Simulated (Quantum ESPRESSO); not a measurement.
## Electronic-structure run of KTaO₃ (part 1 of 2)

System: KTaO₃ (Pm-3m, 5 atoms in the cell).
Method: Kohn-Sham DFT of a periodic cell, PBEsol, GBRV 1.5 PBEsol, no spin polarisation (Quantum ESPRESSO 7.5).

The structure derives from an entry of the Crystallography Open Database.

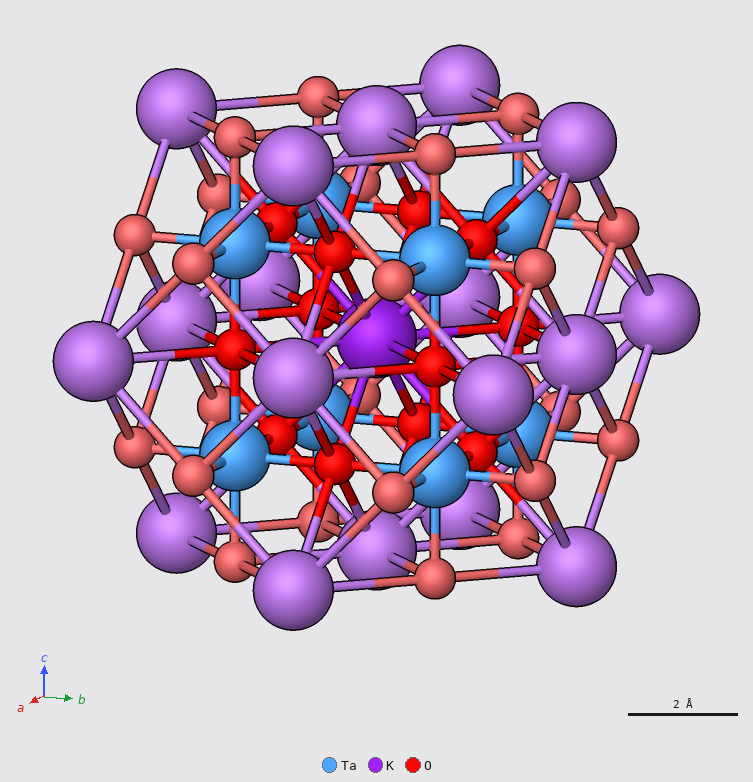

The structure (ball-and-stick view of the cell of the calculation, seen slightly off an axis; neighbours outside the cell are drawn fainter). An atom can appear more than once, as a periodic image.

## The input
```
&CONTROL
  calculation = 'scf'
  prefix = 'pwscf'
  outdir = './tmp'
  pseudo_dir = './pseudo'
  tprnfor = .true.
  tstress = .true.
  disk_io = 'low'
/
&SYSTEM
  ibrav = 0
  nat = 5
  ntyp = 3
  ecutwfc = 56
  ecutrho = 448
  nbnd = 28
  occupations = 'smearing'
  smearing = 'fd'
  degauss = 0.00367493
/
&ELECTRONS
  conv_thr = 1d-09
  electron_maxstep = 120
  mixing_beta = 0.5
/
ATOMIC_SPECIES
Ta   180.9479 ta_pbesol_v1.uspp.F.UPF
K     39.0983 k_pbesol_v1.4.uspp.F.UPF
O     15.9990 o_pbesol_v1.2.uspp.F.UPF
CELL_PARAMETERS angstrom
   3.9883000000    0.0000000000    0.0000000000
   0.0000000000    3.9883000000    0.0000000000
   0.0000000000    0.0000000000    3.9883000000
ATOMIC_POSITIONS crystal
Ta     0.0000000000    0.0000000000    0.0000000000
K      0.5000000000    0.5000000000    0.5000000000
O      0.0000000000    0.0000000000    0.5000000000
O      0.0000000000    0.5000000000    0.0000000000
O      0.5000000000    0.0000000000    0.0000000000
K_POINTS automatic
7 7 7 0 0 0
```

## File bands.in
```
&CONTROL
  calculation = 'bands'
  prefix = 'pwscf'
  outdir = './tmp'
  pseudo_dir = './pseudo'
  disk_io = 'low'
  verbosity = 'high'
/
&SYSTEM
  ibrav = 0
  nat = 5
  ntyp = 3
  ecutwfc = 56
  ecutrho = 448
  nbnd = 28
  occupations = 'smearing'
  smearing = 'fd'
  degauss = 0.00367493
/
&ELECTRONS
  conv_thr = 1d-08
  electron_maxstep = 120
  mixing_beta = 0.5
  diago_full_acc = .true.
  startingwfc = 'random'
/
ATOMIC_SPECIES
Ta   180.9479 ta_pbesol_v1.uspp.F.UPF
K     39.0983 k_pbesol_v1.4.uspp.F.UPF
O     15.9990 o_pbesol_v1.2.uspp.F.UPF
CELL_PARAMETERS angstrom
   3.9883000000    0.0000000000    0.0000000000
   0.0000000000    3.9883000000    0.0000000000
   0.0000000000    0.0000000000    3.9883000000
ATOMIC_POSITIONS crystal
Ta     0.0000000000    0.0000000000    0.0000000000
K      0.5000000000    0.5000000000    0.5000000000
O      0.0000000000    0.0000000000    0.5000000000
O      0.0000000000    0.5000000000    0.0000000000
O      0.5000000000    0.0000000000    0.0000000000
K_POINTS crystal
60
 0.0000000000  0.0000000000  0.0000000000 1
 0.0000000000  0.0714285714  0.0000000000 1
 0.0000000000  0.1428571429  0.0000000000 1
 0.0000000000  0.2142857143  0.0000000000 1
 0.0000000000  0.2857142857  0.0000000000 1
 0.0000000000  0.3571428571  0.0000000000 1
 0.0000000000  0.4285714286  0.0000000000 1
 0.0000000000  0.5000000000  0.0000000000 1
 0.0714285714  0.5000000000  0.0000000000 1
 0.1428571429  0.5000000000  0.0000000000 1
 0.2142857143  0.5000000000  0.0000000000 1
 0.2857142857  0.5000000000  0.0000000000 1
 0.3571428571  0.5000000000  0.0000000000 1
 0.4285714286  0.5000000000  0.0000000000 1
 0.5000000000  0.5000000000  0.0000000000 1
 0.4545454545  0.4545454545  0.0000000000 1
 0.4090909091  0.4090909091  0.0000000000 1
 0.3636363636  0.3636363636  0.0000000000 1
 0.3181818182  0.3181818182  0.0000000000 1
 0.2727272727  0.2727272727  0.0000000000 1
 0.2272727273  0.2272727273  0.0000000000 1
 0.1818181818  0.1818181818  0.0000000000 1
 0.1363636364  0.1363636364  0.0000000000 1
 0.0909090909  0.0909090909  0.0000000000 1
 0.0454545455  0.0454545455  0.0000000000 1
 0.0000000000  0.0000000000  0.0000000000 1
 0.0357142857  0.0357142857  0.0357142857 1
 0.0714285714  0.0714285714  0.0714285714 1
 0.1071428571  0.1071428571  0.1071428571 1
 0.1428571429  0.1428571429  0.1428571429 1
 0.1785714286  0.1785714286  0.1785714286 1
 0.2142857143  0.2142857143  0.2142857143 1
 0.2500000000  0.2500000000  0.2500000000 1
 0.2857142857  0.2857142857  0.2857142857 1
 0.3214285714  0.3214285714  0.3214285714 1
 0.3571428571  0.3571428571  0.3571428571 1
 0.3928571429  0.3928571429  0.3928571429 1
 0.4285714286  0.4285714286  0.4285714286 1
 0.4642857143  0.4642857143  0.4642857143 1
 0.5000000000  0.5000000000  0.5000000000 1
 0.4545454545  0.5000000000  0.4545454545 1
 0.4090909091  0.5000000000  0.4090909091 1
 0.3636363636  0.5000000000  0.3636363636 1
 0.3181818182  0.5000000000  0.3181818182 1
 0.2727272727  0.5000000000  0.2727272727 1
 0.2272727273  0.5000000000  0.2272727273 1
 0.1818181818  0.5000000000  0.1818181818 1
 0.1363636364  0.5000000000  0.1363636364 1
 0.0909090909  0.5000000000  0.0909090909 1
 0.0454545455  0.5000000000  0.0454545455 1
 0.0000000000  0.5000000000  0.0000000000 1
 0.5000000000  0.5000000000  0.0000000000 1
 0.5000000000  0.5000000000  0.0625000000 1
 0.5000000000  0.5000000000  0.1250000000 1
 0.5000000000  0.5000000000  0.1875000000 1
 0.5000000000  0.5000000000  0.2500000000 1
 0.5000000000  0.5000000000  0.3125000000 1
 0.5000000000  0.5000000000  0.3750000000 1
 0.5000000000  0.5000000000  0.4375000000 1
 0.5000000000  0.5000000000  0.5000000000 1
```

Hardware: 2 threads of Intel Xeon @ 2.50GHz (Skylake/Cascade Lake), 128 GiB of memory available, shared host.

Launch command:
```bash
OMP_NUM_THREADS=1 mpirun -n 2 pw.x -nk 2 -in pw.in > pw.out
OMP_NUM_THREADS=1 mpirun -n 2 pw.x -nk 2 -in bands.in > bands.out
```

## Output
```
This program is part of the open-source Quantum ESPRESSO suite
     for quantum simulation of materials; please cite
         "P. Giannozzi et al., J. Phys.:Condens. Matter 21 395502 (2009);
         "P. Giannozzi et al., J. Phys.:Condens. Matter 29 465901 (2017);
         "P. Giannozzi et al., J. Chem. Phys. 152 154105 (2020);
          URL
     in publications or presentations arising from this work. More details at

     Message from routine setup:
     using ibrav=0 with symmetry is DISCOURAGED, use correct ibrav instead

     K-points division:     npool     =       2
     Subspace diagonalization in iterative solution of the eigenvalue problem:
     a serial algorithm will be used

     G-vector sticks info
     --------------------
     sticks:   dense  smooth     PW     G-vecs:    dense   smooth      PW
     Sum        2025    1005    293                68507    24207    3887

     Using Slab Decomposition

     bravais-lattice index     =            0
     lattice parameter (alat)  =       7.5368  a.u.
     unit-cell volume          =     428.1146 (a.u.)^3
     number of atoms/cell      =            5
     number of atomic types    =            3
     number of electrons       =        40.00
     number of Kohn-Sham states=           28
     kinetic-energy cutoff     =      56.0000  Ry
     charge density cutoff     =     448.0000  Ry
     scf convergence threshold =      1.0E-09
     mixing beta               =       0.5000
     number of iterations used =            8  plain     mixing
     Exchange-correlation= SLA  PW   PSX  PSC
                           (   1   4  10   8   0   0   0)

     celldm(1)=   7.536795  celldm(2)=   0.000000  celldm(3)=   0.000000
     celldm(4)=   0.000000  celldm(5)=   0.000000  celldm(6)=   0.000000

     crystal axes: (cart. coord. in units of alat)
               a(1) = (   1.000000   0.000000   0.000000 )
               a(2) = (   0.000000   1.000000   0.000000 )
               a(3) = (   0.000000   0.000000   1.000000 )

     reciprocal axes: (cart. coord. in units 2 pi/alat)
               b(1) = (  1.000000  0.000000  0.000000 )
               b(2) = (  0.000000  1.000000  0.000000 )
               b(3) = (  0.000000  0.000000  1.000000 )

     PseudoPot. # 1 for Ta read from file:
     ta_pbesol_v1.uspp.F.UPF
     Pseudo is Ultrasoft + core correction, Zval = 13.0
     Generated by new atomic code, or converted to UPF format
     Using radial grid of  921 points,  7 beta functions with:
                l(1) =   0
                l(2) =   0
                l(3) =   1
                l(4) =   1
                l(5) =   2
                l(6) =   2
                l(7) =   3
     Q(r) pseudized with  6 coefficients,  rinner =    1.300   1.300   1.300
                                                       1.300   1.300   1.300
                                                       1.300

     PseudoPot. # 2 for K  read from file:
     k_pbesol_v1.4.uspp.F.UPF
     Pseudo is Ultrasoft + core correction, Zval =  9.0
     Generated by new atomic code, or converted to UPF format
     Using radial grid of  841 points,  6 beta functions with:
                l(1) =   0
                l(2) =   0
                l(3) =   1
                l(4) =   1
                l(5) =   2
                l(6) =   2
     Q(r) pseudized with  6 coefficients,  rinner =    1.500   1.500   1.500
                                                       1.500   1.500

     PseudoPot. # 3 for O  read from file:
     o_pbesol_v1.2.uspp.F.UPF
     Pseudo is Ultrasoft + core correction, Zval =  6.0
     Generated by new atomic code, or converted to UPF format
     Using radial grid of  737 points,  5 beta functions with:
                l(1) =   0
                l(2) =   0
                l(3) =   1
                l(4) =   1
                l(5) =   2
     Q(r) pseudized with  8 coefficients,  rinner =    0.900   0.900   0.900
                                                       0.900   0.900

     atomic species   valence    mass     pseudopotential
     Ta               13.00   180.94790     Ta( 1.00)
     K                 9.00    39.09830     K ( 1.00)
     O                 6.00    15.99900     O ( 1.00)

     48 Sym. Ops., with inversion, found

   Cartesian axes

     site n.     atom                  positions (alat units)
         1        Ta     tau(   1) = (   0.0000000   0.0000000   0.0000000  )
         2        K      tau(   2) = (   0.5000000   0.5000000   0.5000000  )
         3        O      tau(   3) = (   0.0000000   0.0000000   0.5000000  )
         4        O      tau(   4) = (   0.0000000   0.5000000   0.0000000  )
         5        O      tau(   5) = (   0.5000000   0.0000000   0.0000000  )

     number of k points=    20  Fermi-Dirac smearing, width (Ry)=  0.0037
                       cart. coord. in units 2pi/alat
        k(    1) = (   0.0000000   0.0000000   0.0000000), wk =   0.0058309
        k(    2) = (   0.0000000   0.0000000   0.1428571), wk =   0.0349854
        k(    3) = (   0.0000000   0.0000000   0.2857143), wk =   0.0349854
        k(    4) = (   0.0000000   0.0000000   0.4285714), wk =   0.0349854
        k(    5) = (   0.0000000   0.1428571   0.1428571), wk =   0.0699708
        k(    6) = (   0.0000000   0.1428571   0.2857143), wk =   0.1399417
        k(    7) = (   0.0000000   0.1428571   0.4285714), wk =   0.1399417
        k(    8) = (   0.0000000   0.2857143   0.2857143), wk =   0.0699708
        k(    9) = (   0.0000000   0.2857143   0.4285714), wk =   0.1399417
        k(   10) = (   0.0000000   0.4285714   0.4285714), wk =   0.0699708
        k(   11) = (   0.1428571   0.1428571   0.1428571), wk =   0.0466472
        k(   12) = (   0.1428571   0.1428571   0.2857143), wk =   0.1399417
        k(   13) = (   0.1428571   0.1428571   0.4285714), wk =   0.1399417
        k(   14) = (   0.1428571   0.2857143   0.2857143), wk =   0.1399417
        k(   15) = (   0.1428571   0.2857143   0.4285714), wk =   0.2798834
        k(   16) = (   0.1428571   0.4285714   0.4285714), wk =   0.1399417
        k(   17) = (   0.2857143   0.2857143   0.2857143), wk =   0.0466472
        k(   18) = (   0.2857143   0.2857143   0.4285714), wk =   0.1399417
        k(   19) = (   0.2857143   0.4285714   0.4285714), wk =   0.1399417
        k(   20) = (   0.4285714   0.4285714   0.4285714), wk =   0.0466472

     Dense  grid:    68507 G-vectors     FFT dimensions: (  54,  54,  54)

     Smooth grid:    24207 G-vectors     FFT dimensions: (  36,  36,  36)

     Initial potential from superposition of free atoms

     starting charge      39.4953, renormalised to      40.0000

     negative rho (up, down):  9.341E-02 0.000E+00
     Starting wfcs are   33 randomized atomic wfcs

     Self-consistent Calculation

     iteration #  1     ecut=    56.00 Ry     beta= 0.50
     Davidson diagonalization with overlap
     ethr =  1.00E-02,  avg # of iterations =  6.7

     negative rho (up, down):  9.517E-02 0.000E+00

     total energy              =    -295.35804865 Ry
     estimated scf accuracy    <       1.47340245 Ry

     iteration #  2     ecut=    56.00 Ry     beta= 0.50
     Davidson diagonalization with overlap
     ethr =  3.68E-03,  avg # of iterations =  2.5

     negative rho (up, down):  9.613E-02 0.000E+00

     total energy              =    -295.72150612 Ry
     estimated scf accuracy    <       0.94950603 Ry

     iteration #  3     ecut=    56.00 Ry     beta= 0.50
     Davidson diagonalization with overlap
     ethr =  2.37E-03,  avg # of iterations =  1.9

     negative rho (up, down):  9.688E-02 0.000E+00

     total energy              =    -295.91958613 Ry
     estimated scf accuracy    <       0.02373699 Ry

     iteration #  4     ecut=    56.00 Ry     beta= 0.50
     Davidson diagonalization with overlap
     ethr =  5.93E-05,  avg # of iterations =  7.8

     negative rho (up, down):  9.784E-02 0.000E+00

     total energy              =    -295.92533166 Ry
     estimated scf accuracy    <       0.00286399 Ry

     iteration #  5     ecut=    56.00 Ry     beta= 0.50
     Davidson diagonalization with overlap
     ethr =  7.16E-06,  avg # of iterations =  5.5

     negative rho (up, down):  9.809E-02 0.000E+00
```

Timing: the PBEsol band structure behind this (5 atoms in its input) took 2 min on 2 MPI ranks of Intel Xeon Platinum 8259CL (Skylake/Cascade Lake). The machine was shared with other jobs.
